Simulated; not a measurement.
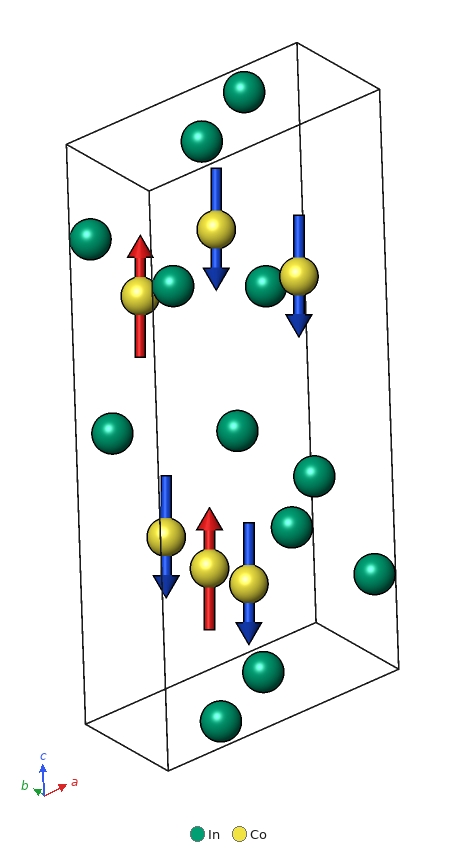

Structure drawing (spheres-only), viewed slightly off an axis. Atoms at the boundary of the cell (the run's own, in a reduced setting) (the box) are drawn once for each face, edge or corner they touch. Arrows are the site magnetic moments above 0.25 μB; longer means larger, and red and blue are up and down (without spin-orbit coupling the axis itself is arbitrary).

This is the state reached for In$_{2}$Co. Theory: DFT PBE, scalar-relativistic, plane waves, PAW. Numerical settings: plane-wave cutoff 420 eV, k-points about 0.18 Å⁻¹ apart, Gaussian smearing of 0.1 eV, collinear spins.

Q: Which kind of magnetic order is this?

A: Antiferromagnetic (within this cell). Site moments: 2 Co +0.3 μB and 2 Co −0.3 μB. The net spin moment of the whole cell is 0.0 μB.

The model was built from a structure as deposited in the Crystallography Open Database. The picture shows the end point of a geometry optimisation with DFT PBE, scalar-relativistic, plane waves, PAW.

Time and hardware: the PBE cell relaxation behind this (12 atoms in its input) took 11 min (wall time) on 4 threads of AMD EPYC 9R45 (Zen 5), with a peak memory of 3.1 GiB. The host was shared, so the time is rough. The program was a development build.
